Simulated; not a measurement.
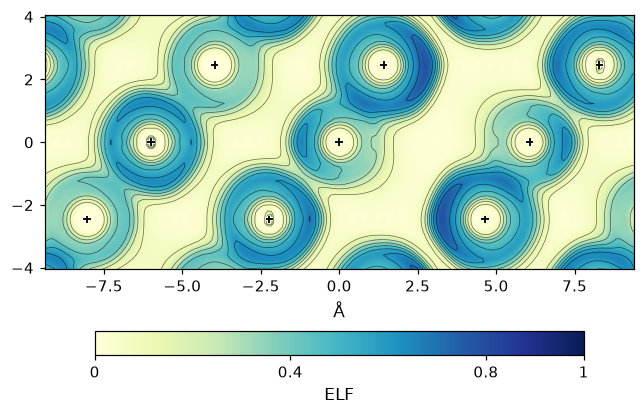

The electron localisation function on a plane through atoms (crosses mark nuclei in the plane).

These are results of DFT PBE, scalar-relativistic, plane waves, PAW, not measurements.

Candidates:
A. Ge2Sb2Te5, a = 4.26 Å, b = 4.26 Å, c = 18.07 Å, α = 90.00°, β = 90.00°, γ = 120.00°. Space group P-3m1; a cell that goes back to a database of computed crystals (as listed there, or changed since), not necessarily the ambient phase.
B. NbAs, a = 3.47 Å, b = 3.47 Å, c = 11.75 Å, α = 90.00°, β = 90.00°, γ = 90.00°. Space group I4₁md.

> Which system is this?

Candidate A: Ge2Sb2Te5 on the (110) plane of the conventional cell, which holds Ge, Sb and Te. Ge–Te (2.84 Å): the ELF peaks at about 0.70 in the valence shell of Te, 1.3 Å from its nucleus, and is about 0.70 at the midpoint. Sb–Te (3.19 Å): the ELF peaks at about 0.60 in the valence shell of Te, 1.3 Å from its nucleus, and is about 0.45 at the midpoint.

Wall times: PBE single point (4 atoms), 39 s on one thread of Intel Xeon Platinum 8259CL (Skylake/Cascade Lake); PBE cell relaxation (9 atoms), 69 s on 4 threads of AMD EPYC 7R43 (Zen 3). This isn't a like-for-like benchmark. The hosts were shared, and the program was a development build.
